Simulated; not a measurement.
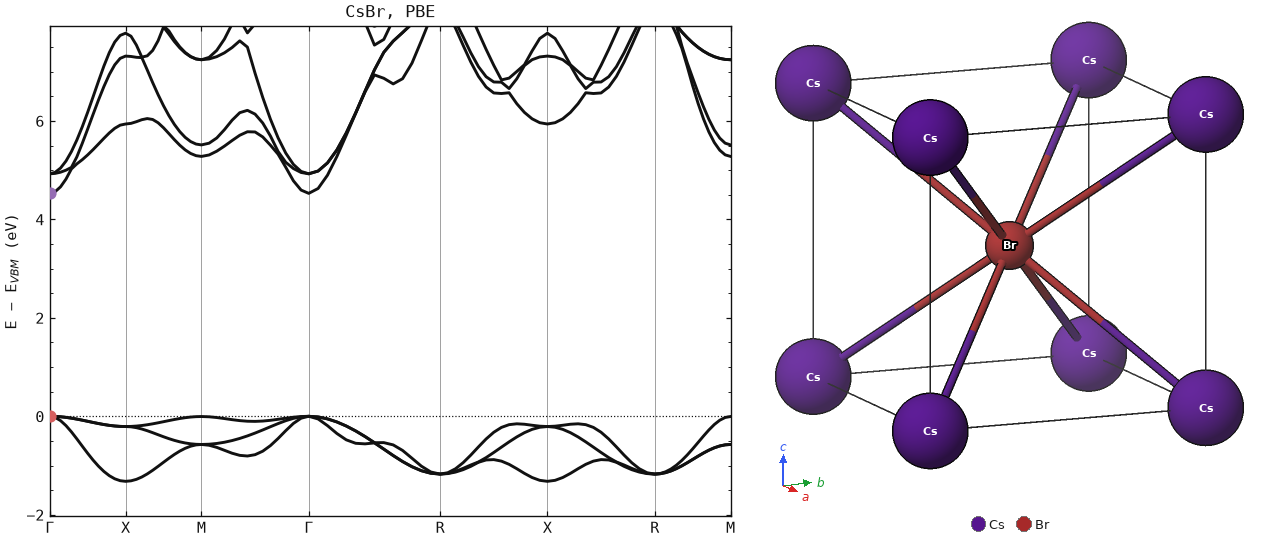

Band structure of CsBr, space group Pm-3m, 2 atoms in the cell, beside the structure. Level of theory: DFT, PBE, all-electron LAPW, scalar-relativistic, no spin polarisation, 6×6×6 k mesh, Fermi-Dirac smearing of 0.03 eV. Energies are counted from the top of the valence band. The path runs straight from each named point to the next.

An insulator. The gap along this path is 4.53 eV and direct: both edges lie at Γ. Three bands meet at the valence-band top at Γ: it is triply degenerate (spin aside). The direct gaps are 4.53 eV at Γ, 5.28 eV at M and 6.15 eV at X.

Timing: the run behind this (2 atoms in its input) took 17 s (wall time) on one thread of Arm Neoverse V2, with a peak memory of 0.28 GiB. The host was shared, and the program was a development build.
